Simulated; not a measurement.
# Energy of SiC along a shift of atoms along one path

System: SiC (8 atoms in the cell).
Method: DFT r2SCAN, scalar-relativistic, plane waves, PAW, no spin polarisation.

The 8 runs differ only in the geometry, by a shift of atoms along one path in a fixed cell. The shift s is measured from run 5: Si2 moves along the Cartesian direction (0.00, −1.00, 0.00), and Si1, Si3, Si4, C5, C6, C7 and C8 with it in fixed proportion. The structure derives from a Materials Project entry.

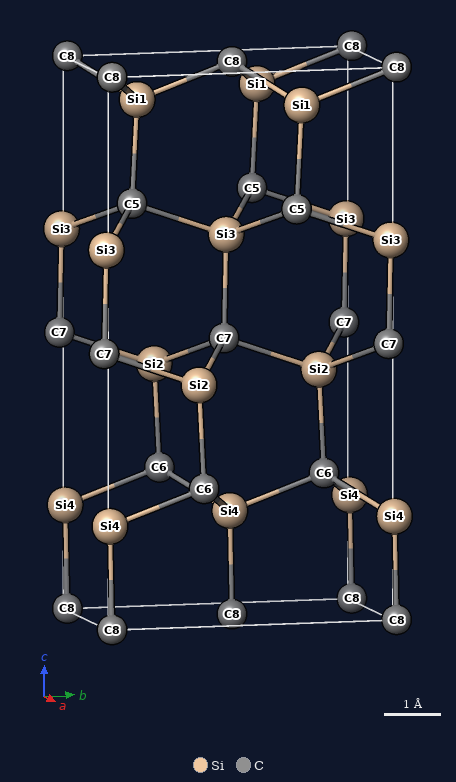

Figure 1. The structure of run 5 (ball-and-stick view of the cell 2 times as large as that of the calculation, set on its symmetry axes, seen slightly off an axis; atoms are numbered from 1 in the order of the input). An atom can appear more than once, as a periodic image.

## Input of run 5
```yaml
crystal:
  lattice:
    - [3.0775593349, 0.0, 0.0]
    - [-1.5387796674, 2.6652445657, 0.0]
    - [0.0, 0.0, 10.076769142]
  atoms:
    - { symbol: Si, position: [0.68073667, 0.3614733401, 0.9378376197] }
    - { symbol: Si, position: [0.31926333, 0.6385266599, 0.4378376197] }
    - { symbol: Si, position: [-0.0062837322, -0.0125674645, 0.6878931817] }
    - { symbol: Si, position: [0.0062837322, 0.0125674645, 0.1878931817] }
    - { symbol: C, position: [0.6625174513, 0.3250349027, 0.7498040034] }
    - { symbol: C, position: [0.3374825487, 0.6749650973, 0.2498040034] }
    - { symbol: C, position: [-0.0139321419, -0.0278642838, 0.5004641952] }
    - { symbol: C, position: [0.0139321419, 0.0278642838, 0.0004641952] }
basis:
  ecutwfc: 500
kpoints:
  mp_grid: { grid: [12, 12, 4] }
hamiltonian:
  xc: r2scan
scf:
  occupations: { method: gaussian, width: 0.05 }
output:
  forces: true
  stress: true
  eigenvalues: true
```

Command:
```bash
dft run input.yaml --threads 2 --pin off --max-ram 5120MiB --backend cpu --events-out ev --progress --plain --runs-dir out
```

Run 4 differs from it as follows:
```diff
-    - { symbol: Si, position: [0.68073667, 0.3614733401, 0.9378376197] }
-    - { symbol: Si, position: [0.31926333, 0.6385266599, 0.4378376197] }
-    - { symbol: Si, position: [-0.0062837322, -0.0125674645, 0.6878931817] }
-    - { symbol: Si, position: [0.0062837322, 0.0125674645, 0.1878931817] }
-    - { symbol: C, position: [0.6625174513, 0.3250349027, 0.7498040034] }
-    - { symbol: C, position: [0.3374825487, 0.6749650973, 0.2498040034] }
-    - { symbol: C, position: [-0.0139321419, -0.0278642838, 0.5004641952] }
-    - { symbol: C, position: [0.0139321419, 0.0278642838, 0.0004641952] }
+    - { symbol: Si, position: [0.6525966633, 0.3051933266, 0.9378376197] }
+    - { symbol: Si, position: [0.3474033367, 0.6948066734, 0.4378376197] }
+    - { symbol: Si, position: [0.0062837322, 0.0125674645, 0.6878931817] }
+    - { symbol: Si, position: [-0.0062837322, -0.0125674645, 0.1878931817] }
+    - { symbol: C, position: [0.670815882, 0.341631764, 0.7498040034] }
+    - { symbol: C, position: [0.329184118, 0.658368236, 0.2498040034] }
+    - { symbol: C, position: [0.0139321419, 0.0278642838, 0.5004641952] }
+    - { symbol: C, position: [-0.0139321419, -0.0278642838, 0.0004641952] }
```

## Results, with one run withheld

| run | shift s of Si2 (Å) | free energy per atom, from the lowest run given (meV) | pressure (GPa) | gap on the mesh (eV) | force along the path (eV/Å) |
| --- | --- | --- | --- | --- | --- |
| 1 | −0.3750 | 70.51 | −0.55 | 2.18 | 3.976 |
| 2 | −0.3000 | 37.76 | −0.33 | 2.34 | 3.007 |
| 3 | −0.2250 | 14.19 | −0.15 | 2.48 | 2.019 |
| 4 | −0.1500 | ? | ? | ? | ? |
| 5 | 0.0000 | 0.00 | −0.04 | 2.48 | −1.033 |
| 6 | 0.1500 | 39.01 | −0.32 | 2.24 | −3.132 |
| 7 | 0.1875 | 54.92 | −0.42 | 2.15 | −3.656 |
| 8 | 0.2250 | 73.27 | −0.53 | 2.05 | −4.174 |

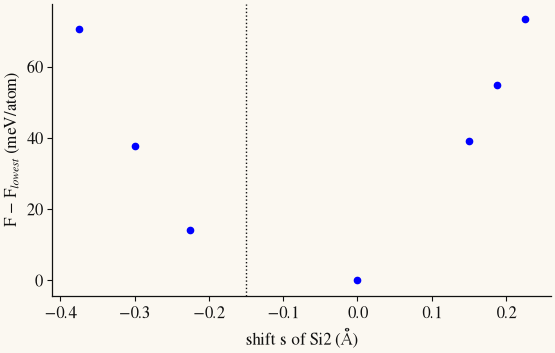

Figure 2. Free energy per atom of the runs given; the dotted line marks run 4.

What should run 4 give?

A cubic polynomial in the coordinate, fitted to the 7 runs given, misses them by at most 0.04 meV per atom. With x = s + 0.0482, it reads F = −4.1728 + 46.057 x + 856.26 x² + 48.672 x³ (meV per atom). At run 4 it gives −0.04 meV per atom, and the run itself gives −0.05. The slope of the fit gives a force −dF/ds of 1.014 eV/Å along the path (summed over the atoms that move), and the printed forces give 1.017 eV/Å. The fit has its minimum at s = −0.0752 Å. The gap on the mesh lies between 2.05 eV (run 8) and 2.53 eV (run 4); run 4 has 2.53 eV. These are gaps of this functional on this mesh, which can miss the band edges; they aren't the measured gap.

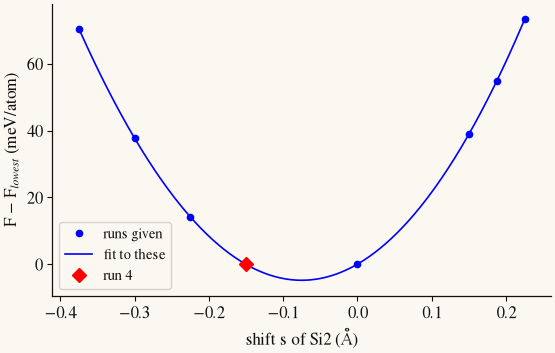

Figure 3. The fit and the withheld run.

## Output, shortened to warnings, some set-up lines, iterations and results (run 4)
```
Basis set: ecut = 500 eV, 2137 PW (Γ), exchange–correlation on 96×96×300 points (64 copies of the dense FFT grid, shifted against one another)
Symmetry: 4 space group operations
k-points: 129 of 576 (time reversal used)
Initial density: superposition of atomic densities (neutral atoms: chi_scale 0, normalization atom), corrected by the library's trained network
[...]
SCF iter   1: F=—  HF=-3565.120091 eV  |F-HF|=—  |Δ(HF+E_count)|=         —  Δρ=5.84e-3  dr2=1.85e-2  dr2_τ=7.76e-1  ethr=1.77e-3  ⟨swp⟩=6.4  Hψ=17717  notcnv=0  defer=10
SCF iter   2: F=—  HF=-3565.297766 eV  |F-HF|=—  |Δ(HF+E_count)|=   1.78e-1  Δρ=4.03e-3  dr2=7.34e-3  dr2_τ=1.41e-4  ethr=5.78e-5  ⟨swp⟩=2.0  Hψ=6842  notcnv=0  defer=382
SCF iter   3: F=—  HF=-3565.297861 eV  |F-HF|=—  |Δ(HF+E_count)|=   9.51e-5  Δρ=1.44e-3  dr2=2.05e-3  dr2_τ=8.59e-5  ethr=2.29e-5  ⟨swp⟩=2.0  Hψ=5371  notcnv=0  defer=253
SCF iter   4: F=—  HF=-3565.297651 eV  |F-HF|=—  |Δ(HF+E_count)|=   2.10e-4  Δρ=3.92e-4  dr2=1.29e-4  dr2_τ=2.09e-5  ethr=6.39e-6  ⟨swp⟩=2.1  Hψ=4483  notcnv=0  defer=253
SCF iter   5: F=—  HF=-3565.297636 eV  |F-HF|=—  |Δ(HF+E_count)|=   1.47e-5  Δρ=8.13e-5  dr2=2.80e-6  dr2_τ=5.28e-7  ethr=4.04e-7  ⟨swp⟩=2.2  Hψ=4323  notcnv=0  defer=253
SCF iter   6: F=—  HF=-3565.297638 eV  |F-HF|=—  |Δ(HF+E_count)|=   2.03e-6  Δρ=4.27e-5  dr2=1.52e-6  dr2_τ=3.12e-8  ethr=8.76e-9  ⟨swp⟩=2.0  Hψ=4742  notcnv=0  defer=253
SCF iter   7: F=—  HF=-3565.297639 eV  |F-HF|=—  |Δ(HF+E_count)|=   1.53e-7  Δρ=1.71e-5  dr2=1.94e-7  dr2_τ=3.28e-9  ethr=4.76e-9  ⟨swp⟩=2.1  Hψ=4051  notcnv=0  defer=253
SCF iter   8: F=-3565.297639 eV  HF=-3565.297639 eV  |F-HF|=2.68e-9  |Δ(HF+E_count)|=   3.66e-8  Δρ=2.72e-6  dr2=2.89e-9  dr2_τ=1.61e-10  ethr=3.13e-10  ⟨swp⟩=9.1  Hψ=12647  …
SCF 1 converged in 8 iterations: F = -3565.297639 eV  dr2 = 2.89e-9
SCF converged after 8 iterations
Free energy (F): -3565.297639 eV
Harris-Foulkes:  -3565.297639 eV  (|F-HF|=2.68e-9)
Internal energy: -3565.297639 eV  (E = F + TS)
E sigma→0 (E₀):  -3565.297639 eV
Fermi energy:    10.752065 eV
--- Per-component energies (eV) ---
  E_band       = 102.389117
  E_kinetic    = 544.189049
  E_local      = -415.509023  (includes V_loc(G=0)·N_el)
  E_nonlocal   = 201.422103
  E_hartree    = 130.585517
  E_xc         = -405.471782
  E_vxc        = -474.621029  (∫ρ·V_xc dr)
  E_paw        = -2481.145023  (= ΣΔE_a)
  E_vpaw       = -36.545400  (= ΣTr[D̂ρ^β])
  E_aug_tail   = 0.000033  (compensation charges beyond the density's cutoff)
  E_vtau       = 22.281846  (kinetic-family band-sum trace: ∫τ·v_τ [+ j·A + Jᵃ·Aᵃ] dr)
  E_ewald      = -1138.963686
  E_core_change = -0.404827  (= ΣΔE_core)
  E_smearing   = -0.000000  (= −TS)
  E_closure    = -0.000000  (closes the sum)
  Σ components = -3565.297639   (vs F -3565.297639, Δ=0.00e0)
--- Forces (eV/Å), atoms counted from 1 ---
  atom   1  Si     0.00000000     0.30265193    -0.01293057
  atom   2  Si    -0.00000000    -0.30265193    -0.01293057
  atom   3  Si    -0.00000000    -0.13102073    -0.00538155
  atom   4  Si     0.00000000     0.13102073    -0.00538155
  atom   5  C     -0.00000000    -0.05126335     0.01724463
  atom   6  C      0.00000000     0.05126335     0.01724463
  atom   7  C     -0.00000000    -0.13340489     0.00105178
  atom   8  C      0.00000000     0.13340489     0.00105178
  max |Σ_I F_I| component: 3.14e-5 eV/Å
--- Stress (GPa, compression-positive) ---
        0.256056      -0.000000      -0.000000
       -0.000000      -0.346309       0.000000
        0.000000       0.000000      -0.028281
  P = ⅓ Tr σ = -0.0395 GPa (-0.395 kbar)
```

Time and hardware: 8 timed runs behind this (r2SCAN single point; inputs of 8 atoms) took 18 to 25 s of wall time each (median 20 s), on 2 threads of Intel Xeon Platinum 8375C (Ice Lake). The hosts were shared, and the program was a development build.
